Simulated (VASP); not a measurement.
# Energy of Si along an even scaling of the cell

System: Si (I4₁/amd, 2 atoms in the cell).
Method: Kohn-Sham DFT of a periodic cell, PBE, VASP PAW PBE potentials, recommended, no spin polarisation (VASP 6.6.1).

The 7 runs differ only in the geometry, by an even scaling of the cell at fixed fractional positions. The structure derives from a Materials Project entry.

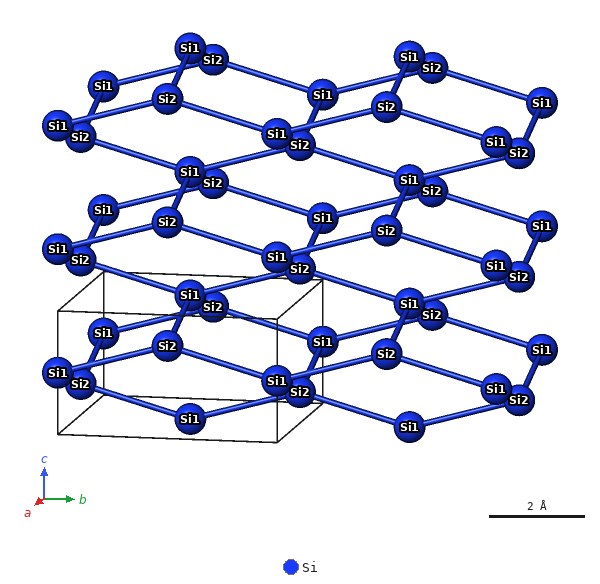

Figure 1. The structure of run 4 (ball-and-stick view of the cell 2 times as large as that of the calculation, set on its symmetry axes, repeated 1 × 2 × 3, seen slightly off an axis; atoms are numbered from 1 in the order of the input).

## INCAR of run 4
```
PREC     = Accurate       # precision mode
ENCUT    = 520            # plane-wave cutoff, eV
EDIFF    = 1E-7           # SCF threshold, eV
ISMEAR   = -1             # smearing method
SIGMA    = 0.05           # smearing width, eV
LREAL    = F              # projectors in reciprocal space
LASPH    = T              # aspherical terms in the spheres
NELM     = 80             # most SCF steps
ALGO     = Normal         # electronic algorithm
ISIF     = 2              # what is computed and relaxed
LWAVE    = F              # write WAVECAR
LCHARG   = F              # write CHGCAR
GGA      = PE             # functional
NBANDS   = 11             # bands
```

## KPOINTS of run 4
```
Automatic mesh
0
Gamma
  11 11 11
```

## POSCAR of run 4
```
Si
1.0
   -2.3713723045      2.3713723045      1.3292653899
    2.3713723045     -2.3713723045      1.3292653899
    2.3713723045      2.3713723045     -1.3292653899
Si
2
Direct
    0.5000000000      0.5000000000      0.0000000000
    0.2500000000      0.7500000000      0.5000000000
```

Command:
```bash
cat potpaw_PBE.64/Si/POTCAR > POTCAR
mpirun -np 1 vasp_std > vasp.out
```

Run 3 has the same physical settings and fractional positions; its lattice vectors (Å) are:
```
  -2.355457    2.355457    1.320344
   2.355457   -2.355457    1.320344
   2.355457    2.355457   -1.320344
```

## Results, with one run withheld

| run | volume per atom (Å³) | free energy per atom, from the lowest run given (meV) | pressure (GPa) |
| --- | --- | --- | --- |
| 1 | 14.053 | 44.27 | 11.78 |
| 2 | 14.352 | 25.30 | 8.58 |
| 3 | 14.651 | ? | ? |
| 4 | 14.950 | 3.71 | 3.15 |
| 5 | 15.249 | 0.00 | 0.85 |
| 6 | 15.548 | 0.35 | −1.21 |
| 7 | 15.847 | 4.32 | −3.04 |

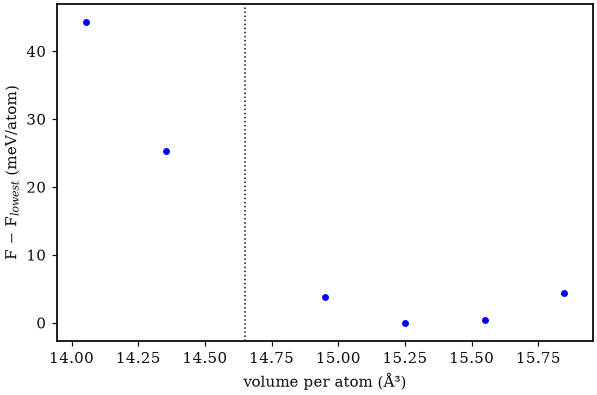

Figure 2. Free energy per atom of the runs given; the dotted line marks run 3.

Estimate the energy of run 3 from the others.

A cubic polynomial in V^(−2/3) (the Birch–Murnaghan form), fitted to the 6 runs given, misses them by at most 0.01 meV per atom. With x = V^(−2/3) − 0.16458 Å⁻², it reads F = 3.1982 + 2507.2 x + 4.4832e+05 x² + 8.7755e+05 x³ (meV per atom). At run 3 it gives 11.97 meV per atom, and the run itself gives 11.97. The slope of the fit gives a pressure −dF/dV of 5.73 GPa there, and the run prints 5.72 GPa. The fit has its minimum at 15.371 Å³ per atom, where V d²F/dV² gives 107 GPa. Cell shape and fractional positions are held, so this is the stiffness under even scaling; the relaxed bulk modulus wasn't computed.

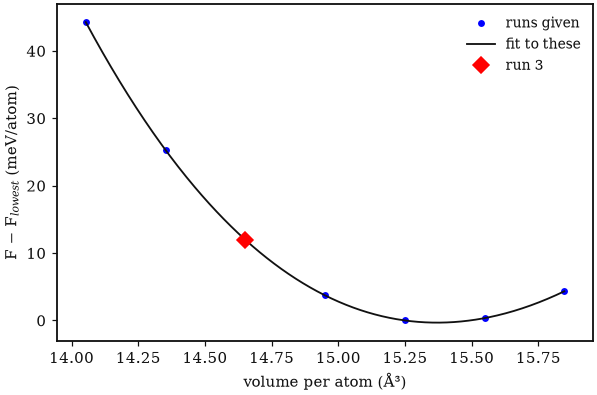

Figure 3. The fit and the withheld run.

## OSZICAR and lines of OUTCAR (run 3)
```
N       E                     dE             d eps       ncg     rms          rms(c)
DAV:   1     0.508016819698E+01    0.50802E+01   -0.33852E+03  2780   0.608E+02
DAV:   2    -0.986108820131E+01   -0.14941E+02   -0.14400E+02  3621   0.842E+01
DAV:   3    -0.102499251640E+02   -0.38884E+00   -0.38573E+00  3606   0.109E+01
DAV:   4    -0.102515360937E+02   -0.16109E-02   -0.16107E-02  3365   0.873E-01
DAV:   5    -0.102515426652E+02   -0.65716E-05   -0.65707E-05  3493   0.504E-02    0.438E+00
DAV:   6    -0.102401866778E+02    0.11356E-01   -0.42141E-03  3231   0.331E-01    0.255E+00
DAV:   7    -0.102329928946E+02    0.71938E-02   -0.97633E-03  3113   0.537E-01    0.218E-01
DAV:   8    -0.102329901623E+02    0.27322E-05   -0.71384E-04  3332   0.153E-01    0.679E-02
DAV:   9    -0.102329754528E+02    0.14710E-04   -0.32816E-05  3413   0.311E-02    0.308E-02
DAV:  10    -0.102329751260E+02    0.32682E-06   -0.24766E-06  3403   0.101E-02    0.771E-03
DAV:  11    -0.102329751767E+02   -0.50727E-07   -0.63866E-08  2190   0.154E-03
   1 F= -.10232975E+02 E0= -.10229608E+02  d E =-.673395E-02
[... from OUTCAR:]
  free energy    TOTEN  =       -10.23297518 eV
  energy without entropy =      -10.22624123  energy(sigma->0) =      -10.22960820
 E-fermi :   9.6666     XC(G=0): -11.0655     alpha+bet :-16.3706
  free  energy   TOTEN  =       -10.2329751767 eV
  energy  without entropy=      -10.2262412294  energy(sigma->0) =      -10.22960820
```

Wall time of the runs with 2 atoms in the input: PBE equation of state (5 runs), 21 s each; PBE single point, 21 s. They ran on one MPI rank of AMD EPYC 9R14 (Zen 4). The times give a sense of scale, and aren't a controlled comparison. The hosts were shared with other jobs, which can slow a run.
